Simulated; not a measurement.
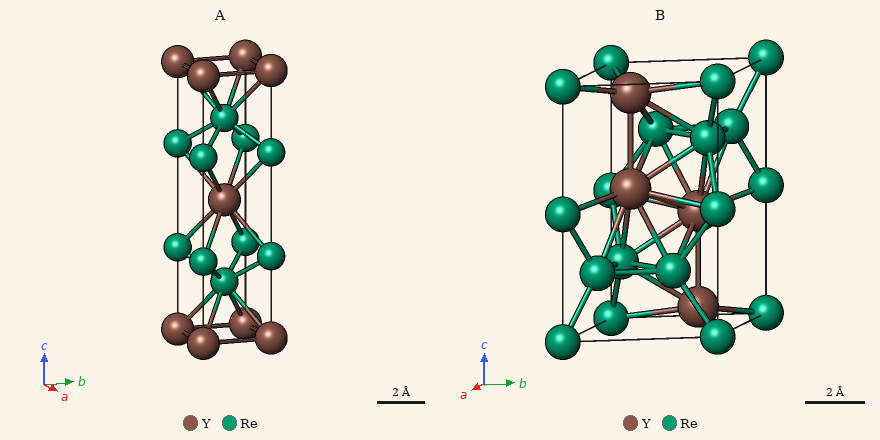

Two structures of YRe$_{2}$, each relaxed to rest (conventional cells in solid outline, small ones repeated, not to one scale). Method: DFT PBE, scalar-relativistic, plane waves, PAW, without spin polarisation.

**State the structure in each panel.**

A: 6 atoms a cell on a body-centred tetragonal lattice, I4/mmm. B: 12 atoms a cell on a primitive hexagonal lattice, P6_3/mmc.

**Which structure is more stable?**

B is lower, by 320 meV/atom at this level of theory (energies at zero smearing). Volumes: A 19.1, B 18.8 Å³/atom.

One or both may be structure types tried for this composition rather than known phases.

Timing: of two timed runs behind this (PBE cell relaxation), the shorter needed 1.8 min of wall time and the longer 7.9 min, on one thread of Arm Neoverse V1 or Intel Xeon 6975P-C (Granite Rapids). Shared hosts; development build.
